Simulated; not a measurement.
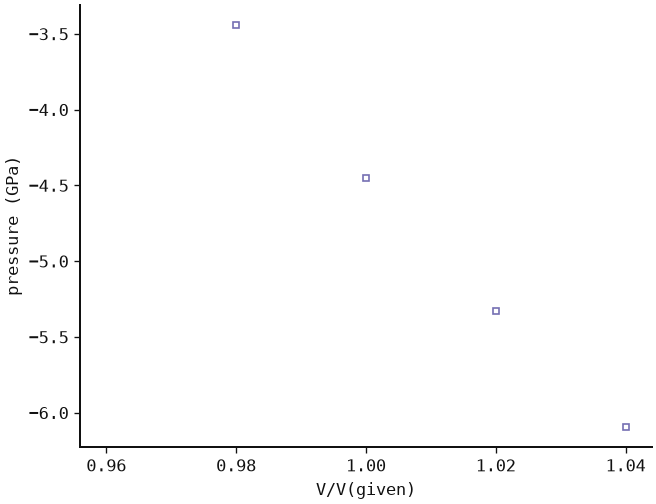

The figure shows the pressure against V/V(given) for HgSe, space group Fm-3m (No. 225).

The given structure:
```
CELL_PARAMETERS angstrom
0.00000 2.90461 2.90461
2.90461 0.00000 2.90461
2.90461 2.90461 0.00000
ATOMIC_POSITIONS crystal
Hg 0.00000 0.00000 0.00000
Se 0.50000 0.50000 0.50000
```

Method: periodic Kohn-Sham DFT of a crystal at fixed atoms, scaled to the stated factor times the given cell; pressure positive in compression. Level: PBEsol, no spin-orbit coupling.

method frozen-core PAW; relativity scalar; k mesh 10×10×10; occupations Fermi–Dirac; smearing width 0.03 eV; wave cutoff 420 eV; PAW set soft_2.

V(given) is 24.51 Å³/atom.

The point at V/V(given) 0.96 is left out of the plot. What does the calculation give there?

```json
{"V/V(given)": "0.96", "pressure (GPa)": "-2.278"}
```

Note: PAW files made with PBE; no spin-orbit coupling on heavy atoms; the volumes run don't bracket the minimum of the energy, so any equilibrium value is extrapolated.

Timing: 5 timed runs behind this (inputs of 2 atoms) took 7.1 to 22 s of wall time each (median 7.2 s), on one thread (processor not recorded). The program was a development build.
